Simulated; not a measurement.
```
P N O
1.0
    -6.55600    0.00000    0.00000
     0.00000    6.57223    0.00000
     3.02855    0.00000   -3.48887
P N O
4 4 4
Direct
  0.62964 0.63995 0.99983
  0.12964 0.13995 0.99983
  0.62964 0.36005 0.49983
  0.12964 0.86005 0.49983
  0.93730 0.31984 0.75037
  0.43730 0.81984 0.75037
  0.93730 0.68016 0.25037
  0.43730 0.18016 0.25037
  0.55807 0.55884 0.24980
  0.05807 0.05884 0.24980
  0.55807 0.44116 0.74980
  0.05807 0.94116 0.74980
```

Space group Cc; not relaxed (largest force 0.5 eV/Å); the calculation finds a residual pressure of about 8 GPa at this fixed cell. The cell comes from a database of computed structures, not from a measurement.

Computed with an electronic-structure code, DFT PBE, scalar-relativistic, plane waves, PAW.

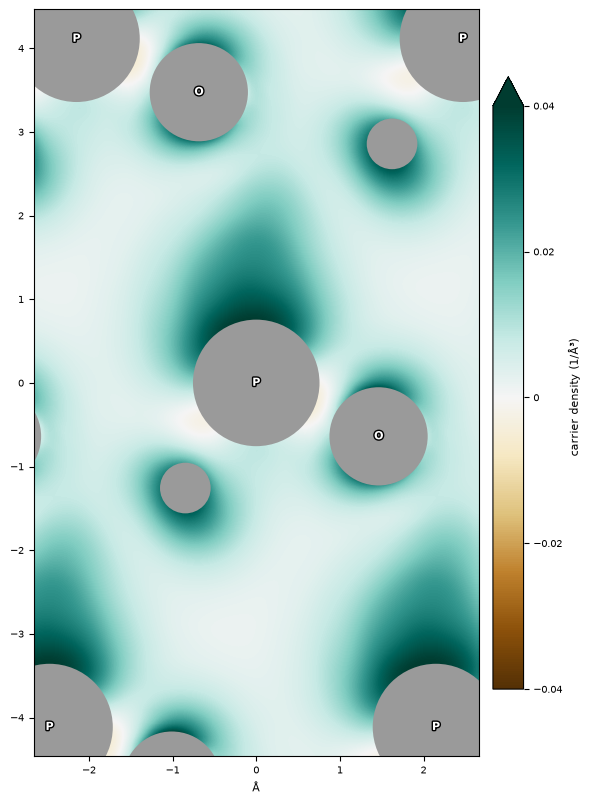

PNO. Where the hole sits when 0.5 electron is taken from the 6-atom cell of the calculation (uniform compensating background, atoms fixed); the change of density for each carrier, counted positive where the carrier is: a map on the (110) plane of the conventional cell, with grey discs over the atomic cores. Cores are masked to 0.8 Å (P), 0.6 Å (N) and 0.6 Å (O).

Core electrons are frozen (PAW), so the fields are smoothed inside the atomic spheres.

Q: Describe the change of density.

A: Summed over atomic cells sized by the Bader volumes, the hole divides as N about 70 %, O about 25 % and P little; the most favoured element is N, which fills 50 % of the volume.
- Over the whole cell, outside the cores, it is densest at the edge of the masked core of N.
- The counter-flow of charge adds up to under 0.1 e for each carrier.
- These are shares of the net change, screening included; the states that take the carrier can be more concentrated.
- This is very heavy doping, far beyond the dilute limit.

Run times: 62 s (hole) and 65 s (base cell), on 2 threads of Arm Neoverse N1, with other jobs on the host.
